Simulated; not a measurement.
# Ti2AlN: how settings move the results

This session on Ti2AlN sets out to sweep the k-point mesh shifted by half a step.

Computed with an electronic-structure code (DFT PBE, scalar-relativistic, plane waves, PAW, unless a step's input says otherwise).

1 further run of the same task is left out (set aside as unsound or not needed). Runs told in other sessions of the task aren't counted.

## Step 1: The starting structure

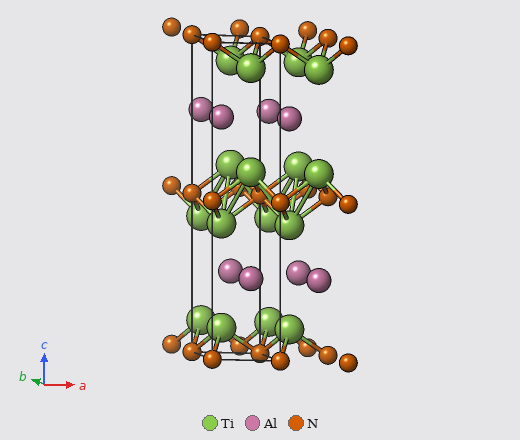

Start, viewed slightly off an axis; titanium green, aluminium pink, nitrogen orange. 2×2×1 cells are drawn. Atoms on the faces are drawn again on the opposite ones.

As a file:

```
CELL_PARAMETERS angstrom
2.98003 0.00000 0.00000
-1.49002 2.58078 0.00000
0.00000 0.00000 13.62440
ATOMIC_POSITIONS crystal
Ti 0.33333 0.66667 0.08584
Ti 0.66667 0.33333 0.58584
Ti 0.66667 0.33333 0.91416
Ti 0.33333 0.66667 0.41416
Al 0.33333 0.66667 0.75000
Al 0.66667 0.33333 0.25000
N 0.00000 0.00000 0.00000
N 0.00000 0.00000 0.50000
```

Source of the structure: the Materials Project (structure only). It is taken as it stands there.

## Step 2: The base input

File input.yaml:

```yaml
crystal:
  lattice:
    - [2.9800311064, 0.0, 0.0]
    - [-1.4900155532, 2.5807826422, 0.0]
    - [0.0, 0.0, 13.62440329]
  atoms:
    - { symbol: Ti, position: [0.33333333, 0.66666667, 0.08584332] }
    - { symbol: Ti, position: [0.66666667, 0.33333333, 0.58584332] }
    - { symbol: Ti, position: [0.66666667, 0.33333333, 0.91415668] }
    - { symbol: Ti, position: [0.33333333, 0.66666667, 0.41415668] }
    - { symbol: Al, position: [0.33333333, 0.66666667, 0.75] }
    - { symbol: Al, position: [0.66666667, 0.33333333, 0.25] }
    - { symbol: "N", position: [0.0, 0.0, 0.0] }
    - { symbol: "N", position: [0.0, 0.0, 0.5] }
basis:
  ecutwfc: 420
kpoints:
  mp_grid: { grid: [12, 12, 4] }
hamiltonian:
  xc: pbe
scf:
  occupations: { method: gaussian, width: 0.1 }
output:
  forces: true
  stress: true
  eigenvalues: true
  populations: true
```

It was run beforehand and gave: -1481.3834 eV/atom at zero smearing, pressure 1.42 GPa, largest force 0.132 eV/Å, no gap on the mesh, in 7 SCF cycles and 17 s.

## Step 3: K-point mesh shifted by half a step: 6×6×1

File input.yaml:

```yaml
crystal:
  lattice:
    - [2.9800311064, 0.0, 0.0]
    - [-1.4900155532, 2.5807826422, 0.0]
    - [0.0, 0.0, 13.62440329]
  atoms:
    - { symbol: Ti, position: [0.3333333333, 0.6666666667, 0.08584332] }
    - { symbol: Ti, position: [0.6666666667, 0.3333333333, 0.58584332] }
    - { symbol: Ti, position: [0.6666666667, 0.3333333333, 0.91415668] }
    - { symbol: Ti, position: [0.3333333333, 0.6666666667, 0.41415668] }
    - { symbol: Al, position: [0.3333333333, 0.6666666667, 0.75] }
    - { symbol: Al, position: [0.6666666667, 0.3333333333, 0.25] }
    - { symbol: "N", position: [0.0, 0.0, 0.0] }
    - { symbol: "N", position: [0.0, 0.0, 0.5] }
basis:
  ecutwfc: 420
kpoints:
  mp_grid: { grid: [6, 6, 1], shift: [0.5, 0.5, 0] }
hamiltonian:
  xc: pbe
scf:
  occupations: { method: gaussian, width: 0.1 }
output:
  forces: true
  stress: true
  eigenvalues: true
```

Launch:

```
$ dft run input.yaml --threads 2 --pin off --max-ram 5120MiB --backend cpu --events-out ev --progress --plain --runs-dir out
```

The log of the run, cut to the lines that bear on the results:

```text
Warning: crystal.symmetry: narrowed to the stabiliser of the k-point mesh — unitary ops 24 → 8; excluded 16 operations that carry a point of the 6×6×1 mesh (shift [0.5, 0.5, 0]) off the mesh (the run samples exactly the mesh kpoints.mp_grid names, as under crystal.symmetry.detect: false, [...]
Warning: RAYON_NUM_THREADS=2 ignored (pool sized by the plan → 2); use --threads N
[...]
Pseudopotentials: kind: paw
Pseudopotential: Ti, paw, valence charge 12, recommended cutoff 420 eV (normal), Ti.paw
Pseudopotential: Al, paw, valence charge 3, recommended cutoff 420 eV (normal), Al.paw
Pseudopotential: N, paw, valence charge 5, recommended cutoff 420 eV (normal), N.paw
Functional definition: PBE
[...]
Crystal: 8 atoms, lattice volume = 104.783 Å³
Basis set: ecut = 420 eV, 1989 PW (Γ), exchange–correlation on 40×40×192 points (8 copies of the dense FFT grid, shifted against one another)
Bands: 40, of which v1, the nominal top of the filled ones, is band 32 counted from 1 (31 counted from 0)
Symmetry: 8 space group operations
k-points: 12 of 36
[...]
SCF iter   1: F=—  HF=-11851.160650 eV  |F-HF|=—  |Δ(HF+E_count)|=         —  Δρ=8.09e-3  dr2=2.04e-1  ethr=1.77e-3  ⟨swp⟩=5.4  Hψ=1941  notcnv=0
[...]
SCF iter   7: F=-11851.127606 eV  HF=-11851.127606 eV  |F-HF|=1.62e-8  |Δ(HF+E_count)|=   3.18e-8  Δρ=4.10e-6  dr2=2.50e-8  ethr=1.56e-10  ⟨swp⟩=10.4  Hψ=1964  notcnv=0
[...]
SCF converged after 7 iterations
Free energy (F): -11851.127606 eV
[...]
E sigma→0 (E₀):  -11851.121438 eV
Entropy (-TS):   -0.012337 eV (-1.542 meV/atom)
Fermi energy:    12.845711 eV
[...]
--- Forces (eV/Å), atoms counted from 1 ---
  atom   1  Ti    -0.01523928     0.00879840    -0.13805362
  atom   2  Ti     0.01523928    -0.00879840    -0.13805362
  atom   3  Ti     0.01523928    -0.00879840     0.13805362
  atom   4  Ti    -0.01523928     0.00879840     0.13805362
  atom   5  Al    -0.00581390     0.00335666     0.00000000
  atom   6  Al     0.00581390    -0.00335666     0.00000000
  atom   7  N     -0.00000000    -0.00000000     0.00000000
  atom   8  N     -0.00000000    -0.00000000     0.00000000
[...]
--- Stress (GPa, compression-positive) ---
        1.769991       0.194907       0.000000
        0.194907       1.995050       0.000000
        0.000000       0.000000       0.178395
  P = ⅓ Tr σ = 1.3145 GPa (13.145 kbar)
--- Band table (eV; the first three rows and the last of 12) ---
[...]
```

Wall time 3.4 s (2 threads of Intel Xeon at 2.50GHz (Skylake/Cascade Lake), shared host); peak memory 0.42 GiB.

Result: -1481.3902 eV/atom at zero smearing, pressure 1.31 GPa, largest force 0.139 eV/Å and no gap on the mesh. The log warns that the mesh lowers the symmetry.

## Step 4: K-point mesh shifted by half a step set to 6×6×2

Edit input.yaml of step 3 so:

```diff
@@ -17,3 +17,3 @@
 kpoints:
-  mp_grid: { grid: [6, 6, 1], shift: [0.5, 0.5, 0] }
+  mp_grid: { grid: [6, 6, 2], shift: [0.5, 0.5, 0.5] }
 hamiltonian:
```

Launch:

```
$ dft run input.yaml --threads 2 --pin off --max-ram 5120MiB --backend cpu --events-out ev --progress --plain --runs-dir out
```

The log of the run, cut to the lines that bear on the results:

```text
Warning: crystal.symmetry: narrowed to the stabiliser of the k-point mesh — unitary ops 24 → 8; excluded 16 operations that carry a point of the 6×6×2 mesh (shift [0.5, 0.5, 0.5]) off the mesh (the run samples exactly the mesh kpoints.mp_grid names, as under crystal.symmetry.detect: [...]
Warning: RAYON_NUM_THREADS=2 ignored (pool sized by the plan → 2); use --threads N
[...]
[... 5 set-up lines as earlier in the session ...]
[...]
Crystal: 8 atoms, lattice volume = 104.783 Å³
Basis set: ecut = 420 eV, 1989 PW (Γ), exchange–correlation on 40×40×192 points (8 copies of the dense FFT grid, shifted against one another)
Bands: 40, of which v1, the nominal top of the filled ones, is band 32 counted from 1 (31 counted from 0)
[... 1 set-up line as earlier in the session ...]
k-points: 12 of 72
[...]
SCF iter   7: F=-11851.080716 eV  HF=-11851.080716 eV  |F-HF|=3.59e-8  |Δ(HF+E_count)|=   9.95e-8  Δρ=6.48e-6  dr2=5.73e-8  ethr=1.56e-10  ⟨swp⟩=10.9  Hψ=2052  notcnv=0
[...]
SCF converged after 7 iterations
Free energy (F): -11851.080716 eV
[...]
E sigma→0 (E₀):  -11851.071042 eV
Entropy (-TS):   -0.019350 eV (-2.419 meV/atom)
Fermi energy:    12.844193 eV
[...]
--- Forces (eV/Å), atoms counted from 1 ---
  atom   1  Ti     0.00700943    -0.00404690    -0.08313715
  atom   2  Ti    -0.00700943     0.00404690    -0.08313715
  atom   3  Ti    -0.00700943     0.00404690     0.08313715
  atom   4  Ti     0.00700943    -0.00404690     0.08313715
  atom   5  Al     0.00789427    -0.00455776     0.00000000
  atom   6  Al    -0.00789427     0.00455776     0.00000000
  atom   7  N     -0.00000000     0.00000000    -0.00000000
  atom   8  N     -0.00000000    -0.00000000     0.00000000
[...]
--- Stress (GPa, compression-positive) ---
        1.608794       0.154707       0.000000
        0.154707       1.787435       0.000000
        0.000000       0.000000       0.815419
  P = ⅓ Tr σ = 1.4039 GPa (14.039 kbar)
--- Band table (eV; the first three rows and the last of 12) ---
[...]
```

Wall time 4.1 s (2 threads of Intel Xeon at 2.50GHz (Skylake/Cascade Lake), shared host); peak memory 0.42 GiB.

Result: -1481.3839 eV/atom at zero smearing, pressure 1.40 GPa, largest force 0.084 eV/Å and no gap on the mesh. The log warns that the mesh lowers the symmetry.

## Step 5: K-point mesh shifted by half a step: 12×12×2

Edit input.yaml of step 4 so:

```diff
@@ -17,3 +17,3 @@
 kpoints:
-  mp_grid: { grid: [6, 6, 2], shift: [0.5, 0.5, 0.5] }
+  mp_grid: { grid: [12, 12, 2], shift: [0.5, 0.5, 0.5] }
 hamiltonian:
```

Launch:

```
$ dft run input.yaml --threads 2 --pin off --max-ram 5120MiB --backend cpu --events-out ev --progress --plain --runs-dir out
```

The log of the run, cut to the lines that bear on the results:

```text
Warning: crystal.symmetry: narrowed to the stabiliser of the k-point mesh — unitary ops 24 → 8; excluded 16 operations that carry a point of the 12×12×2 mesh (shift [0.5, 0.5, 0.5]) off the mesh (the run samples exactly the mesh kpoints.mp_grid names, as under crystal.symmetry.detect: [...]
Warning: RAYON_NUM_THREADS=2 ignored (pool sized by the plan → 2); use --threads N
[...]
[... 5 set-up lines as earlier in the session ...]
[...]
Crystal: 8 atoms, lattice volume = 104.783 Å³
Basis set: ecut = 420 eV, 1989 PW (Γ), exchange–correlation on 40×40×192 points (8 copies of the dense FFT grid, shifted against one another)
Bands: 40, of which v1, the nominal top of the filled ones, is band 32 counted from 1 (31 counted from 0)
[... 1 set-up line as earlier in the session ...]
k-points: 42 of 288
[...]
SCF iter   7: F=-11851.072436 eV  HF=-11851.072436 eV  |F-HF|=2.40e-8  |Δ(HF+E_count)|=   9.28e-8  Δρ=5.41e-6  dr2=3.92e-8  ethr=1.56e-10  ⟨swp⟩=10.5  Hψ=6966  notcnv=0
[...]
SCF converged after 7 iterations
Free energy (F): -11851.072436 eV
[...]
E sigma→0 (E₀):  -11851.062658 eV
Entropy (-TS):   -0.019556 eV (-2.445 meV/atom)
Fermi energy:    12.843084 eV
[...]
--- Forces (eV/Å), atoms counted from 1 ---
  atom   1  Ti     0.00507381    -0.00292936    -0.10699884
  atom   2  Ti    -0.00507381     0.00292936    -0.10699884
  atom   3  Ti    -0.00507381     0.00292936     0.10699884
  atom   4  Ti     0.00507381    -0.00292936     0.10699884
  atom   5  Al     0.00372763    -0.00215215     0.00000000
  atom   6  Al    -0.00372763     0.00215215     0.00000000
  atom   7  N     -0.00000000    -0.00000000     0.00000000
  atom   8  N     -0.00000000     0.00000000     0.00000000
[...]
--- Stress (GPa, compression-positive) ---
        1.874014      -0.121455       0.000000
       -0.121455       1.733770       0.000000
        0.000000       0.000000       0.707195
  P = ⅓ Tr σ = 1.4383 GPa (14.383 kbar)
--- Band table (eV; the first three rows and the last of 42) ---
[...]
```

It took 11 s on 2 threads of Intel Xeon at 2.50GHz (Skylake/Cascade Lake), shared host; peak memory 0.48 GiB.

Read-out: -1481.3828 eV/atom at zero smearing, pressure 1.44 GPa, largest force 0.107 eV/Å and no gap on the mesh. The log warns that the mesh lowers the symmetry.

## Step 6: Summary: the k-point mesh shifted by half a step

ΔE: energy per atom at zero smearing, less that of the base run (12×12×4 mesh through Γ, Gaussian smearing of 0.1 eV). Pressure is positive in compression.

```
shifted mesh  ΔE (meV/atom)  pressure (GPa)  largest change of a force component (eV/Å)  irreducible points  SCF cycles  CPU time
       6×6×1          -6.74            1.31                                       0.015                  12           7       6 s
       6×6×2          -0.44            1.40                                       0.049                  12           7     7.2 s
     12×12×2           0.61            1.44                                       0.025                  42           7      21 s
```

The times were taken beside other jobs on the same host; read them as orders of magnitude.

## Step 7: Results

```
                                                 quantity                    value
largest energy shift, k-point mesh shifted by half a step  -6.74 meV/atom at 6×6×1
```

**Reading.** The densest shifted mesh lands 0.61 meV/atom from the base run. The shift lowers the symmetry that the mesh keeps.
